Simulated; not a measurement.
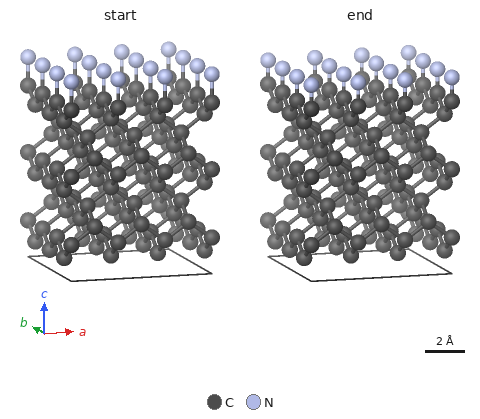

The structure of a slab of composition C10N (cut from the Fd-3m phase) before (left) and after (right) a constrained relaxation, at one scale.

The picture is a ball-and-stick view of the 3 × 3 repeat of the cell, outlined in the plane, without the vacuum, seen slightly off an axis.

Case: N put at a top C site. The slab is the (1 0 0) face of C with N on it. 5 atoms are held fixed.

The calculation used DFT PBEsol, scalar-relativistic, plane waves, PAW.

Input file:
```yaml
crystal:
  lattice:
    - [2.5129226041, 0.0, 0.0]
    - [0.0, 2.5129226041, 0.0]
    - [0.0, 0.0, 26.9960707628]
  atoms:
    - { symbol: C, position: [0.0, 0.5, 0.3148606356] }
    - { symbol: C, position: [0.0, 0.0, 0.347771066] }
    - { symbol: C, position: [0.5, 0.0, 0.3806814963] }
    - { symbol: C, position: [0.5, 0.5, 0.4135919267] }
    - { symbol: C, position: [0.0, 0.5, 0.4465023571] }
    - { symbol: C, position: [0.0, 0.0, 0.4793568512] }
    - { symbol: C, position: [0.5, 0.0, 0.512420033] }
    - { symbol: C, position: [0.5, 0.5, 0.5448955816] }
    - { symbol: C, position: [0.0, 0.5, 0.579092942] }
    - { symbol: C, position: [0.0, 0.0, 0.60810642] }
    - { symbol: "N", position: [0.0, 0.0, 0.662929213], spin: 3.0 }
basis:
  ecutwfc: 420
kpoints:
  mp_grid: { grid: [11, 11, 1] }
hamiltonian:
  xc: pbesol
scf:
  occupations: { method: gaussian, width: 0.05 }
output:
  forces: true
  eigenvalues: true
  populations: true
  write_density: true
  write_potential: true
  elf: true
  volumetric_format: npy
magnetization:
  spin_polarized: true
relax:
  adjacent_minimum: "off"
  f_tol: 0.03
  max_steps: 70
  constraints: [{ sites: [0, 1, 2, 3, 4] }]
efield:
  axis: 3
  dipole_correction: true
  ramp_width: 0.04
```

Command:
```bash
dft run input.yaml --threads 2 --pin off --max-ram 5120MiB --backend cpu --events-out ev --progress --plain --runs-dir out
```

Describe what moved and what it gained.

Answer. The largest move is that of N11, 0.17 Å along the normal (−c). By element the largest moves are N 0.17 Å, C 0.07 Å. The lattice vectors keep their values. Some distances before and after: C10–N11 1.480 → 1.243 Å, C9–C10 1.481 → 1.529 Å, C8–C9 1.559 → 1.543 Å, C7–C8 1.532 → 1.538 Å. Among the angles between lasting bonds that change: C10–C9–C10 116.1° → 110.5°, C9–C10–N11 121.9° → 124.7°. The energy falls by 1.051 eV per cell of the calculation in 5 accepted moves (6 points after the start). Largest force component left free by the constraints: 6.5 eV/Å at the start, 0.0017 eV/Å at the end. The line search rejected the trial step at point 2 of the run, counted from 0. The program noted that the starting moments weren't kept.

Limits of the set-up: the periodic images lie only 2.5 Å apart, so the values are limited by the cell's size.

Run time: the PBEsol relaxation behind this (11 atoms in its input) took 6.6 min of wall time on 2 threads of Arm Neoverse V2, with a peak memory of 0.63 GiB. The host was shared, and the program was a development build.
